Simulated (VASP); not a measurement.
**A series of single points on BiTe**

System: BiTe (Fm-3m, 2 atoms in the cell).
Method: Kohn-Sham DFT of a periodic cell, PBEsol, VASP PAW PBE potentials, recommended, no spin polarisation (VASP 6.6.1).

The 7 runs differ only in the geometry, by an even scaling of the cell at fixed fractional positions. The structure derives from an entry of the Crystallography Open Database.

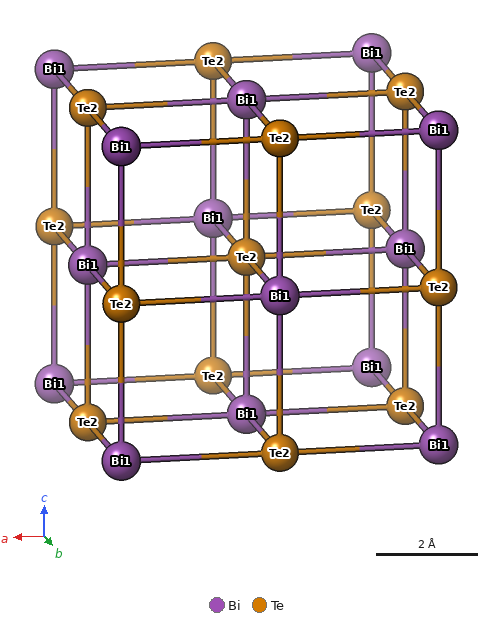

Figure 1. The structure of run 4 (ball-and-stick view of the cell 4 times as large as that of the calculation, set on its symmetry axes, seen at an oblique angle; atoms are numbered from 1 in the order of the input).

**INCAR of run 4**
```
SYSTEM = BiTe
PREC = Accurate
ENCUT = 520
EDIFF = 1E-7
ISMEAR = -1
SIGMA = 0.05
LREAL = .FALSE.
LASPH = .TRUE.
NELM = 60
ALGO = Normal
ISIF = 2
LWAVE = .FALSE.
LCHARG = .FALSE.
GGA = PS
NBANDS = 18
```

**KPOINTS of run 4**
```
regular mesh
0
G
  7 7 7
  0 0 0
```

**POSCAR of run 4**
```
BiTe
1.0
    0.0000000000      3.2350000000      3.2350000000
    3.2350000000      0.0000000000      3.2350000000
    3.2350000000      3.2350000000      0.0000000000
Bi Te
1 1
Direct
    0.0000000000      0.0000000000      0.0000000000
    0.5000000000      0.5000000000      0.5000000000
```

Command:
```bash
cat potpaw_PBE.64/Bi_d/POTCAR potpaw_PBE.64/Te/POTCAR > POTCAR
mpirun -np 1 vasp_std > vasp.out
```

Run 5 differs from it as follows:
```diff
-    0.0000000000      3.2350000000      3.2350000000
-    3.2350000000      0.0000000000      3.2350000000
-    3.2350000000      3.2350000000      0.0000000000
+    0.0000000000      3.2564244654      3.2564244654
+    3.2564244654      0.0000000000      3.2564244654
+    3.2564244654      3.2564244654      0.0000000000
```

**Results, with one run withheld**

| run | volume per atom (Å³) | free energy per atom, from the lowest run given (meV) | pressure (GPa) |
| --- | --- | --- | --- |
| 1 | 31.824 | 4.84 | 1.72 |
| 2 | 32.501 | 0.00 | 0.50 |
| 3 | 33.178 | 0.05 | −0.59 |
| 4 | 33.855 | 4.48 | −1.57 |
| 5 | 34.532 | ? | ? |
| 6 | 35.209 | 24.66 | −3.23 |
| 7 | 35.886 | 39.61 | −3.93 |

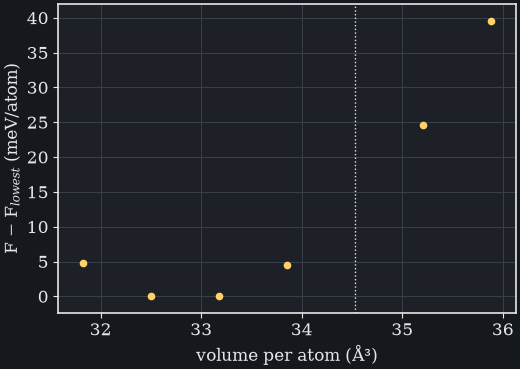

Figure 2. Free energy per atom of the runs given; the dotted line marks run 5.

Fit the runs given and predict run 5.

A cubic polynomial in V^(−2/3) (the Birch–Murnaghan form), fitted to the 6 runs given, misses them by under 0.01 meV per atom. With x = V^(−2/3) − 0.09586 Å⁻², it reads F = 3.0523 − 4294.1 x + 1.2725e+06 x² + 3.1773e+06 x³ (meV per atom). At run 5 it gives 12.82 meV per atom, and the run itself gives 12.84. The slope of the fit gives a pressure −dF/dV of −2.40 GPa there, and the run prints −2.45 GPa. The fit has its minimum at 32.828 Å³ per atom, where V d²F/dV² gives 53.2 GPa: the bulk modulus at this level, since symmetry fixes the shape and the positions.

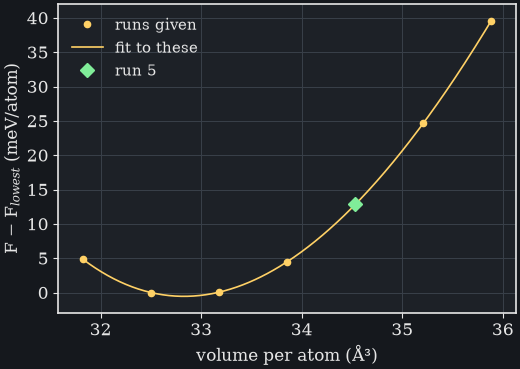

Figure 3. The fit and the withheld run.

**OSZICAR and lines of OUTCAR (run 5)**
```
N       E                     dE             d eps       ncg     rms          rms(c)
DAV:   1     0.159146818375E+03    0.15915E+03   -0.99174E+03   720   0.111E+03
DAV:   2     0.373300570986E+01   -0.15541E+03   -0.15151E+03   760   0.301E+02
DAV:   3    -0.763669551569E+01   -0.11370E+02   -0.11204E+02   900   0.878E+01
DAV:   4    -0.795981057851E+01   -0.32312E+00   -0.32273E+00   822   0.159E+01
DAV:   5    -0.797473554700E+01   -0.14925E-01   -0.14924E-01  1050   0.327E+00    0.628E+00
DAV:   6    -0.794184719254E+01    0.32888E-01   -0.10072E-01  1042   0.202E+00    0.388E+00
DAV:   7    -0.794284905054E+01   -0.10019E-02   -0.24873E-02   798   0.891E-01    0.606E-01
DAV:   8    -0.794239689967E+01    0.45215E-03   -0.39817E-03   932   0.446E-01    0.990E-02
DAV:   9    -0.794245334293E+01   -0.56443E-04   -0.39586E-04   798   0.123E-01    0.452E-02
DAV:  10    -0.794245185555E+01    0.14874E-05   -0.19079E-05   916   0.254E-02    0.262E-02
DAV:  11    -0.794245057842E+01    0.12771E-05   -0.56032E-06   942   0.138E-02    0.783E-03
DAV:  12    -0.794244989312E+01    0.68530E-06   -0.70568E-07   852   0.708E-03    0.711E-04
DAV:  13    -0.794244997153E+01   -0.78405E-07   -0.66003E-08   426   0.161E-03
   1 F= -.79424500E+01 E0= -.79319606E+01  d E =-.209787E-01
[... from OUTCAR:]
  free energy    TOTEN  =        -7.94244997 eV
  energy without entropy =       -7.92147123  energy(sigma->0) =       -7.93196060
 E-fermi :   6.2727     XC(G=0):  -9.5043     alpha+bet :-10.8468
  free  energy   TOTEN  =        -7.9424499715 eV
  energy  without entropy=       -7.9214712347  energy(sigma->0) =       -7.93196060
```

Notes: Spin–orbit coupling is left out, which matters for Bi.

Wall time of the runs with 2 atoms in the input: PBEsol single point, 25 s; PBEsol equation of state (6 runs), 23 to 25 s each. They ran on one MPI rank of Intel Xeon Platinum 8259CL (Skylake/Cascade Lake). Each time covers all that its run computed. The hosts were shared with other jobs.
